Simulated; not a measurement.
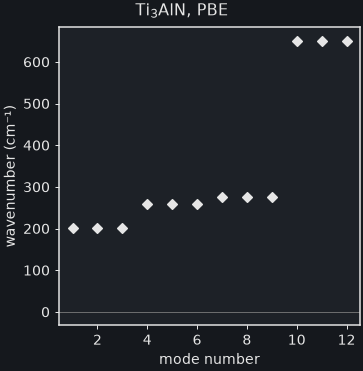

Plotted: zone-centre optical phonon frequencies (the three acoustic modes are left out) for Ti₃AlN, space group Pm-3m (No. 221).

The given structure:
```
Ti Al N
1.0
     4.10316    0.00000    0.00000
     0.00000    4.10316    0.00000
     0.00000    0.00000    4.10316
Ti Al N
3 1 1
Direct
  0.50000 0.00000 0.50000
  0.50000 0.50000 0.00000
  0.00000 0.50000 0.50000
  0.00000 0.00000 0.00000
  0.50000 0.50000 0.50000
```

Method: harmonic phonon frequencies at the zone centre with atoms at rest in the given cell, without the long-range term of polar modes, the three translations left out, imaginary frequencies are negative; plane waves with PAW datasets, Γ-centred k mesh. Level: PBE, no spin polarisation.

```csv
setting,value
wave cutoff,420 eV
k mesh,10×10×10
occupations,Fermi–Dirac
smearing width,0.15 eV
volume relative to the relaxed cell,0.98
phonon method,linear response
```

Is the structure dynamically stable by these modes?

No frequency is imaginary, so the structure is stable to these displacements (zone-boundary modes weren't tested here).

Where does the highest mode lie?

The highest mode lies at 650.7 cm⁻¹.

Keep in mind: metal sensitive to the k mesh.

Time and hardware: the PBE phonon run behind this needed 53 s on 2 threads of Intel Xeon 6975P-C (Granite Rapids), with a peak memory of 1.8 GiB. Launch command: `dft run input.yaml --threads 2 --pin off --max-ram 7168MiB --backend cpu --events-out ev --progress --plain --runs-dir out`. The host was shared, so the time is rough. The program was a development build.
